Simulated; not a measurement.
Structure data:

```
Si
1.0
     9.43105    0.00000    0.00000
    -4.71552    8.16753    0.00000
     0.00000    0.00000    5.66618
Si
24
Direct
  0.93353 0.56504 0.08262
  0.73314 0.76830 0.25072
  0.00000 0.00000 0.71242
  0.70183 0.60020 0.58405
  0.56504 0.63151 0.91738
  0.96484 0.73314 0.74928
  0.00000 0.00000 0.28758
  0.10163 0.70183 0.41595
  0.60020 0.89837 0.41595
  0.39980 0.10163 0.58405
  0.66667 0.33333 0.04575
  0.36849 0.93353 0.91738
  0.23170 0.96484 0.25072
  0.63151 0.06647 0.08262
  0.66667 0.33333 0.62091
  0.76830 0.03516 0.74928
  0.26686 0.23170 0.74928
  0.06647 0.43496 0.91738
  0.33333 0.66667 0.37909
  0.03516 0.26686 0.25072
  0.89837 0.29817 0.58405
  0.29817 0.39980 0.41595
  0.33333 0.66667 0.95425
  0.43496 0.36849 0.08262
```

Question: Before looking at a picture, describe the arrangement of atoms.

Answer: The element is silicon. Space group R-3 (No. 148), lattice rhombohedral (trigonal R). The cell holds 24 atoms. Si is coordinated by four Si at 2.34 to 2.41 Å. The bonds build a three-dimensional framework.

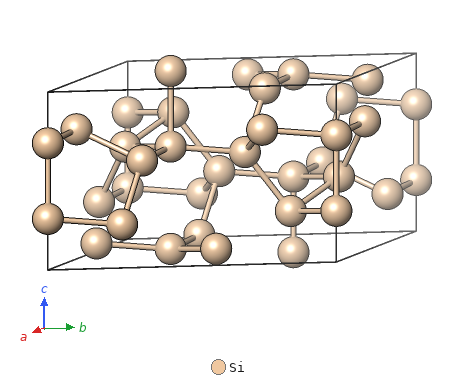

Crystal structure, ball-and-stick style, seen slightly off an axis. Thin lines show the conventional unit cell, with boundary atoms drawn in all their periodic places. Colours: silicon light orange.

The model was built from a structure listed in the Materials Project. Earlier steps of the study, as a rule a relaxation of our own, may have changed the cell and positions, so they can lie some per cent off the listed ones. It went into a calculation with the program.

Time and hardware: a run of the r2SCAN single point behind this (8 atoms in its input) took 60 s of wall time on 2 threads of Arm Neoverse V2, with a peak memory of 1.4 GiB. The command was `dft run input.yaml --threads 2 --pin off --max-ram 5120MiB --backend cpu --events-out ev --progress --plain --runs-dir out`. The host was shared with other jobs. The program was a development build.
